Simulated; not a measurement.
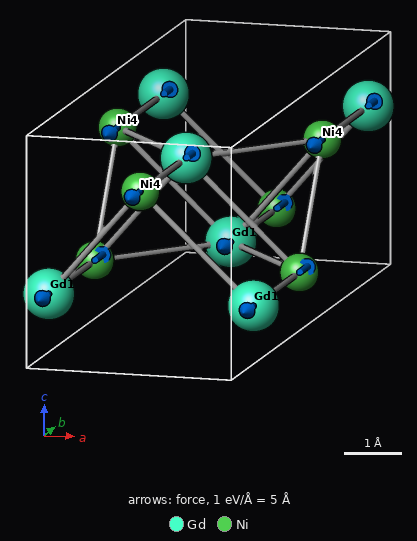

Starting geometry of solid GdNi (set up in Cmcm) with the computed forces as blue arrows. The picture is a ball-and-stick view of the conventional cell (2 times the calculation's cell), seen slightly off an axis. Lengths and directions refer to the drawn axes.

Case: cell and atoms relaxed from 1.0 times the given volume.

All numbers below come from DFT, r2SCAN, PAW with the program's default frozen-core files, scalar-relativistic. (plane-wave cutoff 500 eV; k-point mesh 9 × 9 × 8; occupations fermi dirac; smearing width 0.05 eV; collinear spin; cell and atoms relaxed; force threshold 0.005 eV/Å; at most 80 steps)

### What follows when this structure is relaxed?

It isn't relaxed: the largest force vector, on Ni atoms, is 0.16 eV/Å. The atoms end up moving mostly along the starting forces (cosine between the two patterns 0.88). The energy falls by 3.2 meV per atom in 5 accepted moves (6 points after the start). The largest force component goes from 0.16 to 0.0024 eV/Å. The pressure goes from −1.59 to 0.01 GPa. The SCF was repeated once at an unchanged geometry on a basis and grid sized afresh for the cell, which shifted the energy by 0.2 meV per atom at most. The largest moves relative to the cell, 0.032 Å, are those of Ni atoms. Largest moves by element: Ni 0.032 Å, Gd 0.007 Å. The volume changes by −1.5 %, with a 3.778 → 3.768 Å (−0.3 %), b 10.365 → 10.333 Å (−0.3 %), c 4.221 → 4.180 Å (−1.0 %). Some distances before and after: Ni–Ni 2.585 → 2.529 Å, Gd–Ni 2.898 → 2.860 Å, Gd–Gd 3.588 → 3.558 Å, Gd–Ni 2.985 → 3.015 Å. The space group stays Cmcm (No. 63). The program noted that the starting moments weren't kept. Cost: 9.6 min on 1 thread of Intel(R) Xeon(R) 6975P-C (Granite Rapids), on a shared host, peak memory 1.4 GiB.
